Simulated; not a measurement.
## Geometry relaxation, with input and output: ZrGa₁₅O₂₄ (part 5 of 5)

ZrGa₁₅O₂₄ (defect cell, 40 atoms in the cell); DFT PBE, scalar-relativistic, plane waves, PAW, spin-polarised; cutoff 420 eV, 2×2×2 k-mesh, Gaussian smearing of 0.02 eV, collinear spins. The structure derives from a Materials Project entry. It belongs to a series of runs on one base structure; here: Zr_Ga, charge +0, atoms relaxed at the host's cell.

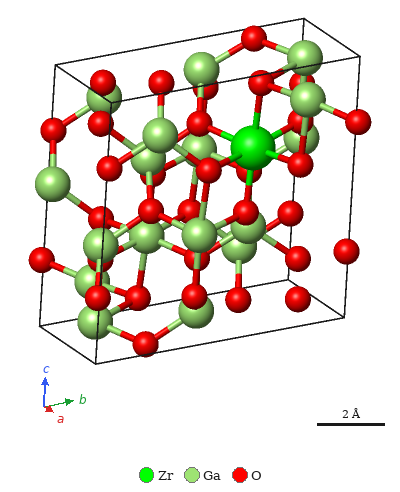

The geometry at step 5 of the log (ball-and-stick view of the cell of the calculation, seen slightly off an axis).

## Trajectory as extended XYZ, continued
```
40
Lattice="-4.8291 -1.5416 -5.7152 -6.2271 4.6249 -0.0062 1.3980 6.1665 -5.7089" Properties=species:S:1:pos:R:3:forces:R:3 step=4 energy=-74563.84900
Zr   -6.3750    6.1676   -7.4108    0.0324   0.0152  -0.1145
Ga   -6.3890    3.0187   -7.5231    0.0035  -0.0193  -0.0149
Ga   -1.5547    1.5348   -1.7925    0.0068   0.0066   0.0239
Ga   -6.3543    9.3186   -7.5231    0.0014   0.0117  -0.0085
Ga   -3.2910    0.0071   -3.9476   -0.0360  -0.0135  -0.0100
Ga   -8.1266    7.7397   -9.6742    0.0045   0.0011   0.0222
Ga   -3.3062    6.1453   -3.9595    0.0181   0.0050   0.0247
Ga   -3.2843    3.0674   -3.9391   -0.0116   0.0126  -0.0166
Ga   -6.2223    4.5890   -4.4693    0.0120  -0.0125   0.0241
Ga   -6.2344    1.5344   -4.5586   -0.0216   0.0024   0.0046
Ga   -4.8432    4.6359  -10.2712   -0.0136  -0.0056  -0.0003
Ga   -6.2170    7.7419   -4.4648    0.0135   0.0132   0.0243
Ga   -3.4995    1.5388   -6.8863    0.0078   0.0059  -0.0229
Ga   -4.8167    4.6292   -1.1900    0.0060  -0.0065  -0.0004
Ga   -3.3443    7.7463   -6.8788   -0.0122   0.0041  -0.0008
Ga   -3.3518    4.5851   -6.8921   -0.0002  -0.0064  -0.0088
O    -4.3316    6.1673   -7.1709   -0.0380   0.0041   0.0172
O    -4.4579    3.1018   -7.1784   -0.0110   0.0241   0.0003
O    -5.8488    6.1510   -1.5046   -0.0047  -0.0087   0.0042
O    -5.8245    3.0792   -1.4619    0.0080  -0.0206  -0.0027
O    -3.8348    6.1664   -9.9606    0.0094   0.0033   0.0147
O    -3.8293    3.1137   -9.9506    0.0003  -0.0065  -0.0058
O    -5.2401    6.1630   -4.3283   -0.0040  -0.0024  -0.0316
O    -5.2205    3.0582   -4.2423    0.0196   0.0078   0.0019
O    -7.6041    4.6287   -3.2149   -0.0110  -0.0003   0.0140
O    -6.1990    7.7265   -8.9520    0.0236   0.0032  -0.0012
O    -6.2080    4.6096   -8.9559    0.0134   0.0061   0.0078
O    -1.3746    3.0767   -3.2064   -0.0181   0.0021   0.0197
O    -8.3606    6.1666   -8.2215    0.0586  -0.0133   0.0263
O    -3.4567    4.6380   -2.5116   -0.0059  -0.0072  -0.0083
O    -3.4429    1.5441   -2.5250   -0.0070  -0.0007   0.0054
O    -2.0300    4.6060   -8.2224   -0.0062   0.0143   0.0107
O    -2.9341    7.7162   -5.0721    0.0009  -0.0111  -0.0274
O    -2.9282    4.6055   -5.0947   -0.0085  -0.0015  -0.0055
O    -2.9158    1.5380   -5.1205    0.0129   0.0041   0.0101
O    -9.1600    3.0991   -5.1140    0.0092   0.0070  -0.0181
O    -0.5359    6.1816   -6.3320    0.0035   0.0086  -0.0088
O    -6.7276    7.8016   -6.2724   -0.0266   0.0114   0.0223
O    -6.7382    4.5379   -6.2743   -0.0345  -0.0314   0.0360
O    -6.7502    1.5196   -6.3378    0.0054  -0.0066  -0.0074
40
Lattice="-4.8291 -1.5416 -5.7152 -6.2271 4.6249 -0.0062 1.3980 6.1665 -5.7089" Properties=species:S:1:pos:R:3:forces:R:3 step=5 energy=-74563.85028
Zr   -6.3699    6.1676   -7.4166   -0.0025   0.0024  -0.0038
Ga   -6.3897    3.0185   -7.5227   -0.0015   0.0012   0.0011
Ga   -1.5544    1.5354   -1.7914   -0.0005   0.0000  -0.0032
Ga   -6.3553    9.3190   -7.5220    0.0008  -0.0020  -0.0008
Ga   -3.2944    0.0070   -3.9486   -0.0025   0.0004   0.0020
Ga   -8.1252    7.7399   -9.6735    0.0008  -0.0046   0.0035
Ga   -3.3056    6.1454   -3.9578   -0.0024   0.0050   0.0022
Ga   -3.2852    3.0681   -3.9409   -0.0023   0.0011   0.0011
Ga   -6.2241    4.5897   -4.4687    0.0011   0.0004  -0.0012
Ga   -6.2341    1.5360   -4.5592   -0.0021   0.0023   0.0032
Ga   -4.8422    4.6343  -10.2718   -0.0025  -0.0013   0.0027
Ga   -6.2186    7.7416   -4.4647    0.0017  -0.0014   0.0002
Ga   -3.4969    1.5395   -6.8885    0.0033  -0.0002  -0.0040
Ga   -4.8167    4.6276   -1.1907    0.0012   0.0011  -0.0046
Ga   -3.3440    7.7462   -6.8778   -0.0012   0.0001   0.0007
Ga   -3.3515    4.5845   -6.8916    0.0010  -0.0001   0.0008
O    -4.3322    6.1673   -7.1649   -0.0009  -0.0011  -0.0016
O    -4.4579    3.1028   -7.1796   -0.0017  -0.0009   0.0014
O    -5.8477    6.1509   -1.5036   -0.0009   0.0002  -0.0008
O    -5.8248    3.0771   -1.4624   -0.0003   0.0011   0.0004
O    -3.8372    6.1666   -9.9555    0.0003  -0.0005   0.0012
O    -3.8279    3.1118   -9.9526   -0.0011   0.0003  -0.0012
O    -5.2400    6.1634   -4.3336    0.0005   0.0001  -0.0004
O    -5.2200    3.0600   -4.2437    0.0010  -0.0014   0.0001
O    -7.6054    4.6290   -3.2130   -0.0024   0.0000  -0.0020
O    -6.1964    7.7285   -8.9515    0.0005   0.0022  -0.0066
O    -6.2048    4.6081   -8.9551   -0.0017   0.0023  -0.0023
O    -1.3761    3.0770   -3.2045    0.0003  -0.0005  -0.0017
O    -8.3556    6.1644   -8.2212    0.0049  -0.0002  -0.0010
O    -3.4579    4.6374   -2.5136    0.0018  -0.0020   0.0033
O    -3.4444    1.5442   -2.5245    0.0059  -0.0002  -0.0005
O    -2.0311    4.6071   -8.2224    0.0029   0.0020  -0.0006
O    -2.9309    7.7155   -5.0723    0.0015   0.0000  -0.0009
O    -2.9283    4.6063   -5.0946    0.0022  -0.0007  -0.0025
O    -2.9172    1.5385   -5.1204    0.0021  -0.0004   0.0036
O    -9.1596    3.0991   -5.1150    0.0007   0.0004   0.0008
O    -0.5344    6.1826   -6.3319   -0.0014  -0.0002   0.0029
O    -6.7333    7.7997   -6.2722   -0.0024   0.0085   0.0016
O    -6.7437    4.5389   -6.2737   -0.0037  -0.0139   0.0042
O    -6.7493    1.5193   -6.3379   -0.0007   0.0004   0.0027
```

## Key numbers

- outcome: converged
- electrons treated: 351
- free energy: −74563.8503 eV
- Fermi energy: 11.640 eV
- gap on the k-point mesh: none (metallic)
- net moment of the cell: 0.00 μB
- integrated absolute moment: 0.00 μB
- final volume: 438.55 Å³
- largest force (length of the vector) at the end: 0.015 eV/Å
- hardware: 8 threads of Intel Xeon @ 2.50GHz (Skylake/Cascade Lake), 32 GiB of memory available, shared host
- wall time: 84 s (CPU time 11 min)
- peak memory: 3.7 GiB

## Remarks

Warnings of the run: starting moments were lost or changed.
